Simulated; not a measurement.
```yaml
crystal:
  lattice:
    - [3.77841, 0.00000, 0.00000]
    - [0.00000, 3.77841, 0.00000]
    - [0.00000, 0.00000, 9.81839]
  atoms:
    - { symbol: La, position: [0.00000, 0.00000, 0.00000] }
    - { symbol: La, position: [0.50000, 0.50000, 0.50000] }
    - { symbol: Ni, position: [0.00000, 0.50000, 0.25000] }
    - { symbol: Ni, position: [0.50000, 0.00000, 0.75000] }
    - { symbol: Ni, position: [0.50000, 0.00000, 0.25000] }
    - { symbol: Ni, position: [0.00000, 0.50000, 0.75000] }
    - { symbol: B, position: [0.00000, 0.00000, 0.34813] }
    - { symbol: B, position: [0.50000, 0.50000, 0.84813] }
    - { symbol: B, position: [0.50000, 0.50000, 0.15187] }
    - { symbol: B, position: [0.00000, 0.00000, 0.65187] }
    - { symbol: C, position: [0.50000, 0.50000, 0.00000] }
    - { symbol: C, position: [0.00000, 0.00000, 0.50000] }
```

Space group I4/mmm; computed without spin polarisation. The cell comes from a database of computed structures, not from a measurement.

Computed with DFT PBE, scalar-relativistic, plane waves, PAW.

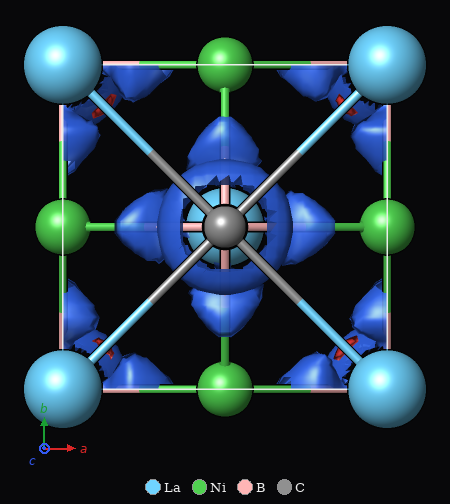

LaNi$_{2}$B$_{2}$C. Deformation density (self-consistent density less superposed neutral spherical atoms): blue surfaces at +0.04 and red ones at −0.04 e/Å³, in the conventional cell seen along the c axis (the regions close to the nuclei are left out). Cores are masked to 1.0 Å (La), 0.8 Å (Ni), 0.7 Å (B) and 0.6 Å (C).

In a PAW calculation such maps are meaningful between the atoms, not at the nuclei.

Question: Describe the bonding charge.

Answer: B–C (1.49 Å): Δρ is +0.41 e/Å³ at the midpoint, with a peak of 0.42 e/Å³ 0.7 Å from C: bond charge of a polar bond.
- B–Ni (2.12 Å): Δρ is +0.06 e/Å³ at the midpoint.
- Ni–Ni (2.67 Å): Δρ is +0.013 e/Å³ at the midpoint.
- C–La (2.67 Å): Δρ is about zero at the midpoint, so little or no bond charge builds up halfway.
- Over the whole cell, outside the masked cores, the largest gain lies in the shortest B–C contact, between the masked cores, and the largest loss lies at the edge of the masked core of B.
- The rearranged charge, half the integral of |Δρ|, is about 0.15 e an atom.
- Bader charges: La +1.58, Ni −0.12, B +0.44 and C −2.24 e.

Question: Does the calculation give a gap?

Answer: It is a metal at this level of theory.

Run time: the run behind this (6 atoms in its input) took 40 s on 2 threads of Intel Xeon 6975P-C (Granite Rapids). Launch command: `dft run input.yaml --threads 2 --pin off --max-ram 4096MiB --backend cpu --events-out ev --progress --plain --runs-dir out`. The host was shared, and the program was a development build.
